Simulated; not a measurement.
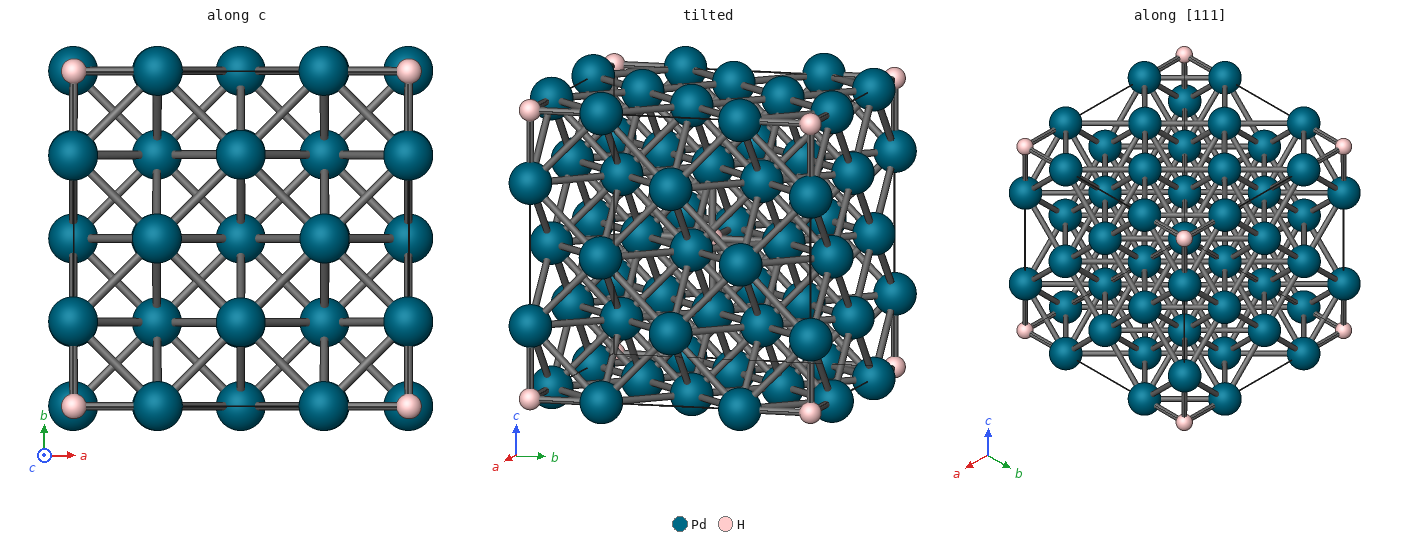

A ball-and-stick rendering, viewed along the c axis, slightly off an axis and along [111]. The edges of the drawn cell (a repeat of the simulation cell) are marked.

The lattice constants are a = 7.815 Å, b = 7.815 Å, c = 7.815 Å, α = 90.00°, β = 90.00°, γ = 90.00°.

The composition is HPd₁₆.

Q: Which atoms are bonded to H?

A: Six Pd in an octahedral arrangement at about 2.0 Å.

Q: How do the bonded atoms link up through the crystal?

A: The bonds build a three-dimensional framework.

Source of the structure: a structure listed in the Materials Project, repeated into a supercell with a point defect put in. Later steps of the study changed the cell or its atoms. The atoms were relaxed in a fixed cell with the program, DFT r2SCAN, scalar-relativistic, plane waves, PAW.

The r2SCAN relaxation behind this (17 atoms in its input) took 1.9 min of wall time on 8 threads of Intel Xeon 6975P-C (Granite Rapids), with a peak memory of 3.4 GiB. The host was shared with other jobs. The program was a development build.
